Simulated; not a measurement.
**Run report: MnAlGe, density-of-states calculation (part 2 of 2)**

Continued. System: MnAlGe (P4/nmm, 6 atoms in the cell). Method: DFT PBE, spin-orbit coupling, plane waves, PAW; cutoff 420 eV, 10×10×8 k-mesh, Gaussian smearing of 0.05 eV. The structure derives from an entry of the Crystallography Open Database.

Geometry of the input (Å; fractional positions):
```
3.8867  0.0000  0.0000
0.0000  3.8867  0.0000
0.0000  0.0000  5.9284
Mn 0.0000  0.0000  0.0000
Mn 0.5000  0.5000  0.0000
Al 0.5000  0.0000  0.7051
Al 0.0000  0.5000  0.2949
Ge 0.5000  0.0000  0.2783
Ge 0.0000  0.5000  0.7217
```

Output, continued
```
--- Per-component energies (eV) ---
  E_band       = -684.383449
  E_kinetic    = 888.081544
  E_local      = -10088.590087  (includes V_loc(G=0)·N_el)
  E_nonlocal   = 1342.798784
  E_hartree    = 4446.868087
  E_xc         = -461.747518
  E_vxc        = -483.439681  (∫ρ·V_xc dr)
  E_paw        = -7578.738819  (= ΣΔE_a)
  E_vpaw       = -1236.937164  (= ΣTr[D̂ρ^β])
  E_aug_tail   = 0.000500  (compensation charges beyond the density's cutoff)
  E_ewald      = -6013.022511
  E_smearing   = -0.002933  (= −TS)
  E_closure    = -0.000000  (closes the sum)
  Σ components = -17464.352953   (vs F -17464.352953, Δ=0.00e0)
--- Forces (eV/Å), atoms counted from 1 ---
  atom   1  Mn     0.00000000    -0.00000000     0.00000000
  atom   2  Mn    -0.00000000    -0.00000000    -0.00000000
  atom   3  Al    -0.00000000     0.00000000     0.00033119
  atom   4  Al     0.00000000    -0.00000000    -0.00033119
  atom   5  Ge     0.00000000     0.00000000     0.00248645
  atom   6  Ge    -0.00000000     0.00000000    -0.00248645
  max |Σ_I F_I| component: 1.39e-17 eV/Å
--- Stress (GPa, compression-positive) ---
        0.005666      -0.000000      -0.000000
       -0.000000       0.005666      -0.000000
       -0.000000      -0.000000      -0.010034
  P = ⅓ Tr σ = 0.0004 GPa (0.004 kbar)
--- Band table (eV; the first three rows and the last of 105) ---
  k-point 0: bands = ["-67.5616", "-67.5330", "-65.3660", "-65.3351", "-36.9664", "-36.8488", "-36.4697", "-36.4532", "-36.0030", "-35.8695", "-34.4905", "-34.3662", "-34.0153", "-33.9882", "-33.8567", "-33.7087", "-12.2462", "-12.2457", "-12.2380", "-12.2375", "-12.2060", "-12.2058", "-12.2043", "-12.2043", "-11.6743", "-11.6736", "-11.6622", "-11.6613", "-11.6387", "-11.6334", "-11.6330", "-11.6278", "-11.6246", "-11.6238", "-11.6202", "-11.6191", "0.4287", "0.4538", "3.2285", "3.2473", "6.0225", "6.2285", "7.3610", "8.2689", "8.8027", "8.8152", "9.7331", "9.8069", "9.8493", "9.9569", "9.9810", "10.0268", "10.0534", "10.6612", "10.6776", "10.8409", "10.9394", "11.1926", "11.2086", "11.2406", "11.6836", "11.8905", "11.9584", "13.0389", "13.2000", "13.2465", "13.3598", "13.4143", "14.3241", "14.3926", "15.2233", "15.3142", "15.7437", "16.1446", "16.2288", "16.4576", "16.4992", "16.5646"]
  k-point 1: bands = ["-67.5616", "-67.5330", "-65.3660", "-65.3351", "-36.9664", "-36.8488", "-36.4697", "-36.4532", "-36.0030", "-35.8695", "-34.4905", "-34.3662", "-34.0153", "-33.9883", "-33.8567", "-33.7087", "-12.2464", "-12.2454", "-12.2382", "-12.2373", "-12.2060", "-12.2058", "-12.2042", "-12.2042", "-11.6744", "-11.6736", "-11.6622", "-11.6613", "-11.6387", "-11.6335", "-11.6330", "-11.6278", "-11.6246", "-11.6238", "-11.6201", "-11.6191", "0.4917", "0.5159", "3.0025", "3.0103", "6.2624", "6.4955", "7.4381", "8.3379", "8.7356", "8.7523", "9.5941", "9.6481", "9.7334", "10.0933", "10.1596", "10.2494", "10.3111", "10.6199", "10.6782", "10.7909", "10.8623", "10.9315", "11.1959", "11.2433", "11.6836", "11.8370", "11.9947", "13.0385", "13.1974", "13.2439", "13.6641", "13.7234", "14.3238", "14.3925", "14.7351", "14.7927", "15.5127", "15.5519", "15.5947", "16.0124", "16.1915", "16.6527"]
  k-point 2: bands = ["-67.5616", "-67.5330", "-65.3660", "-65.3351", "-36.9664", "-36.8488", "-36.4697", "-36.4532", "-36.0030", "-35.8695", "-34.4905", "-34.3662", "-34.0153", "-33.9883", "-33.8567", "-33.7087", "-12.2467", "-12.2451", "-12.2385", "-12.2370", "-12.2062", "-12.2059", "-12.2040", "-12.2040", "-11.6745", "-11.6735", "-11.6622", "-11.6613", "-11.6388", "-11.6335", "-11.6329", "-11.6278", "-11.6244", "-11.6238", "-11.6200", "-11.6192", "0.6789", "0.7002", "2.4948", "2.5040", "6.7008", "7.0810", "7.7129", "8.5322", "8.6087", "8.6313", "9.3850", "9.4421", "9.7342", "10.3944", "10.4074", "10.4590", "10.4714", "10.5889", "10.6325", "10.6688", "10.6796", "10.9163", "11.2117", "11.2569", "11.6083", "11.6836", "12.0898", "13.0382", "13.1920", "13.2385", "13.9659", "14.0113", "14.2173", "14.3243", "14.3923", "14.5297", "14.8185", "14.8331", "15.1523", "15.4239", "15.4582", "15.8891"]
  k-point 104: bands = ["-67.5471", "-67.5471", "-65.3504", "-65.3504", "-36.9158", "-36.9158", "-36.4612", "-36.4612", "-35.9328", "-35.9328", "-34.4419", "-34.4419", "-34.0013", "-34.0013", "-33.7745", "-33.7745", "-12.2441", "-12.2441", "-12.2359", "-12.2359", "-12.2039", "-12.2039", "-12.2036", "-12.2036", "-11.6714", "-11.6714", "-11.6591", "-11.6591", "-11.6366", "-11.6366", "-11.6314", "-11.6314", "-11.6207", "-11.6207", "-11.6161", "-11.6161", "3.7775", "3.7775", "3.7931", "3.7931", "7.1180", "7.1180", "7.2159", "7.2159", "7.3236", "7.3236", "7.3872", "7.3872", "7.5857", "7.5857", "7.6047", "7.6047", "9.5893", "9.5893", "10.2615", "10.2615", "10.5373", "10.5373", "10.7214", "10.7214", "11.4008", "11.4008", "11.4790", "11.4790", "13.1504", "13.1504", "13.3492", "13.3492", "13.5945", "13.5945", "14.6941", "14.6941", "15.4892", "15.4892", "15.5355", "15.5355", "16.6837", "16.6837"]
--- Löwdin populations: 6 sites ---
  site symbol       q [e]
     0     Mn     14.5350
     1     Mn     14.5350
     2     Al      2.9639
     3     Al      2.9639
     4     Ge     14.3140
     5     Ge     14.3140
  spilling = 0.005847 (of n_electrons = 64.000000)
--- Occupation matrices: 2 shells (Löwdin-built; ε = 2.00e-2, provisional) ---
  Mn0 d_3D: site group D2d (-42m)
  Mn0 d_3D spinor Tr n = 6.1012  λ = 0.197 0.325 0.335 0.536 0.600 0.673 0.815 0.844 0.847 0.929  [x2-y2 1.00 E3/2(1.00) | 2× xz 0.50 E1/2(0.50) | z2 1.00 E1/2(1.00) | xy 1.00 E3/2(1.00) | xy 1.00 E3/2(1.00) | z2 1.00 E1/2(1.00) | 2× xz 0.50 E1/2(0.50) | x2-y2 1.00 E3/2(1.00)]
  Mn1 d_3D: site group D2d (-42m)
  Mn1 d_3D spinor Tr n = 6.1012  λ = 0.197 0.325 0.335 0.536 0.600 0.673 0.815 0.844 0.847 0.929  [x2-y2 1.00 E3/2(1.00) | 2× xz 0.50 E1/2(0.50) | z2 1.00 E1/2(1.00) | xy 1.00 E3/2(1.00) | xy 1.00 E3/2(1.00) | z2 1.00 E1/2(1.00) | 2× xz 0.50 E1/2(0.50) | x2-y2 1.00 E3/2(1.00)]
  Tr n, λ and their labels are of the run-group-symmetrised matrices; stabiliser: 16 of 32 elements of G0×{1,Θ} (closed), max defect 3.2e-15 at τ = 4.2e-3
```

File populations.tsv
```
# site	symbol	l	j	q
# orbitals = lowdin
# n_electrons = 64.000000
# spilling = 0.005847
0	Mn	0_3S	0.5	1.995617
0	Mn	0_4S	0.5	0.445967
0	Mn	1_3P	0.5	1.997503
0	Mn	1_3P	1.5	3.994678
0	Mn	2_3D	1.5	2.493028
0	Mn	2_3D	2.5	3.608213
1	Mn	0_3S	0.5	1.995617
1	Mn	0_4S	0.5	0.445967
1	Mn	1_3P	0.5	1.997503
1	Mn	1_3P	1.5	3.994678
1	Mn	2_3D	1.5	2.493028
1	Mn	2_3D	2.5	3.608213
2	Al	0_3S	0.5	0.947764
2	Al	1_3P	0.5	0.675053
2	Al	1_3P	1.5	1.341116
3	Al	0_3S	0.5	0.947764
3	Al	1_3P	0.5	0.675053
3	Al	1_3P	1.5	1.341116
4	Ge	0_4S	0.5	1.315620
4	Ge	1_4P	0.5	1.016960
4	Ge	1_4P	1.5	1.985600
4	Ge	2_3D	1.5	3.998391
4	Ge	2_3D	2.5	5.997386
5	Ge	0_4S	0.5	1.315620
5	Ge	1_4P	0.5	1.016960
5	Ge	1_4P	1.5	1.985600
5	Ge	2_3D	1.5	3.998391
5	Ge	2_3D	2.5	5.997386
```

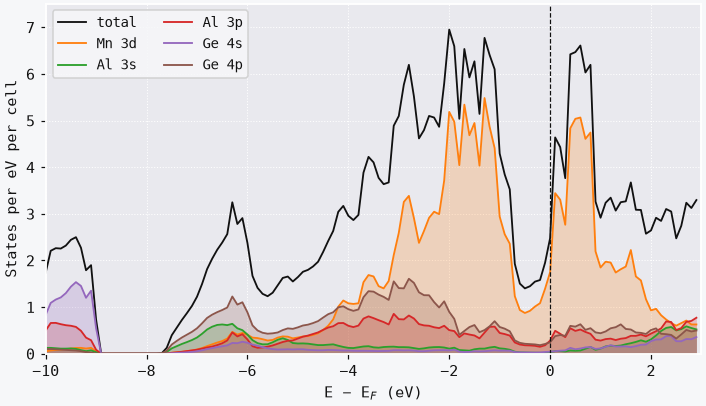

Fig. 1: Density of states (projected on Löwdin-orthogonalised atomic shells), with energies from the Fermi level. There are states at the Fermi level: a metal at this level of theory.

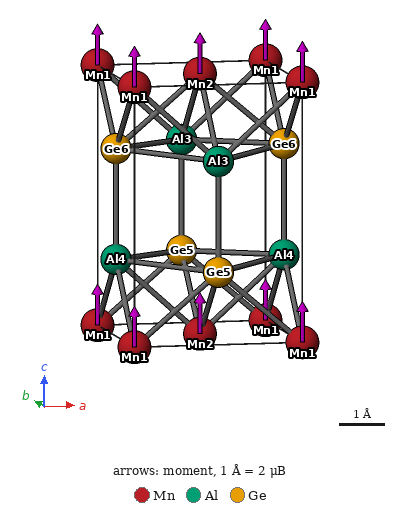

Fig. 2: Magnetic moments of the sites as pink arrows (ball-and-stick view of the cell of the calculation, seen slightly off an axis; atoms are numbered from 1 in the order of the input); small moments hardly show. Site moments: Mn1, Mn2 (1.91 μB). They are counted near the atoms and needn't add up to the moment of the cell.

Timing: the PBE single point with spin-orbit coupling behind this (6 atoms in its input) needed 2 min of wall time on 2 threads of Intel Xeon 6975P-C (Granite Rapids), with a peak memory of 1.5 GiB. Launch command: `dft run input.yaml --threads 2 --pin off --max-ram 5120MiB --backend cpu --events-out ev --progress --plain --runs-dir out`. The host was shared, and the program was a development build.
